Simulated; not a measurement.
Ge: several calculations on one system

## 1. A change

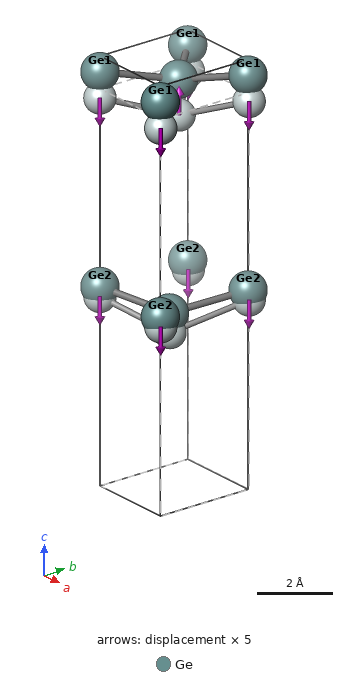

A symmetric starting cell of Ge, drawn pale, and a changed version of it, drawn solid. The purple arrows show how the atoms are displaced (without the part that the change of the cell carries along), magnified 5 times. Besides, the cell is strained by +8.3 % along c and −0.7 % across it (volume +6.7 %). Style: ball-and-stick. Shown: the cell of the calculation, slightly off an axis.

Computed with an electronic-structure code, DFT PBE, scalar-relativistic, plane waves, PAW. (plane-wave cutoff 420 eV; k-point mesh 12 × 12 × 4; occupations gaussian; smearing width 0.1 eV; no spin polarisation)

### How are the atoms displaced, and what does the calculation give?

Atoms are displaced by 0.16 Å relative to the cell. No relaxation follows. The starting cell wasn't computed here and needn't be at equilibrium, so the pressure needn't be due to the change alone. Some distances before and after: Ge–Ge 2.438 → 2.359 Å. The space group stays P6_3mc (No. 186). The pressure is 1.5 GPa (not all of it need come from the change, since the unchanged cell can be under pressure at this level too). The principal stresses (compression positive) are 0.4 GPa along c and 2.1 GPa across it. The largest forces, 0.6 eV/Å, act on 4 Ge atoms of the calculation's cell. The forces point straight back along the displacements (cosine −1.00).

## 2. A change

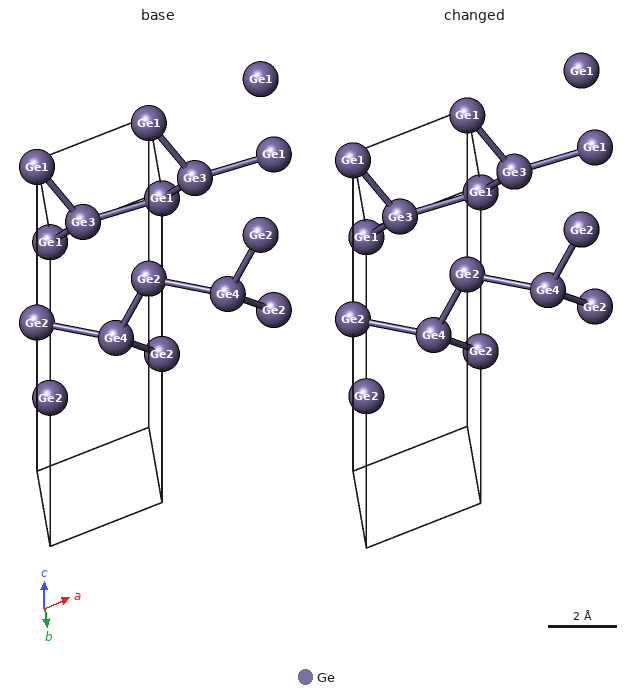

Left: a symmetric starting cell of Ge. Right: the same structure after one change, at the same scale. The picture is a ball-and-stick view of the cell of the calculation, repeated 2 × 1 × 1 with one cell outlined, seen from a free direction.

The calculation used DFT LDA, scalar-relativistic, plane waves, PAW. (plane-wave cutoff 420 eV; k-point mesh 12 × 12 × 4; occupations gaussian; smearing width 0.1 eV; no spin polarisation)

Q: What distinguishes the right structure from the left one?

A: All lengths are scaled by +2.2 % (volume +6.7 %), the atoms keeping their fractional coordinates. No relaxation follows. The starting cell wasn't computed here and needn't be at equilibrium, so the pressure needn't be due to the change alone.

Q: What does the change do?

A: The pressure is −3.7 GPa (not all of it need come from the change, since the unchanged cell can be under pressure at this level too). The principal stresses (compression positive) are −1.1 GPa along c and −5.1 GPa across it. The largest forces, 0.42 eV/Å, act on Ge1, Ge2, Ge3 and Ge4; on Ge4 it points along +c. Near-neighbour distances before and after: Ge–Ge 2.438 → 2.491 Å. The space group stays P6_3mc (No. 186).

## 3. Distortion

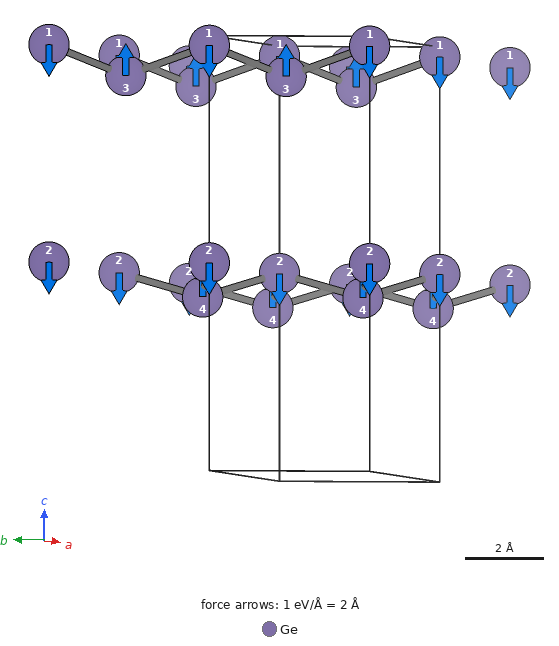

A changed version of a symmetric starting cell of Ge, with the computed forces as blue arrows. Besides, all lengths are scaled by +2.2 % (volume +6.7 %). A ball-and-stick model of the cell of the calculation, repeated 2 × 2 × 1 with one cell outlined, seen from a free direction.

Theory: DFT LDA, scalar-relativistic, plane waves, PAW. Settings: plane-wave cutoff 420 eV; k-point mesh 12 × 12 × 4; occupations gaussian; smearing width 0.1 eV; no spin polarisation.

**Where do the forces point?**

The atoms keep their fractional coordinates. No relaxation follows. The starting cell wasn't computed here and needn't be at equilibrium, so the pressure needn't be due to the change alone. Near-neighbour distances before and after: Ge–Ge 2.438 → 2.491 Å. The space group stays P6_3mc (No. 186). The pressure is −3.7 GPa (not all of it need come from the change, since the unchanged cell can be under pressure at this level too). The principal stresses (compression positive) are −1.1 GPa along c and −5.1 GPa across it. The largest forces, 0.42 eV/Å, act on Ge1, Ge2, Ge3 and Ge4; on Ge4 it points along +c.

Wall time of the runs with 4 atoms in the input: PBE single point, 49 s; LDA single point, 52 s. They ran on one thread (processor not recorded). Launch command: `dft run input.yaml --threads 1 --pin off --max-ram 1331MiB --backend cpu --events-out ev --progress --plain --runs-dir out`. This isn't a like-for-like benchmark. The program was a development build.
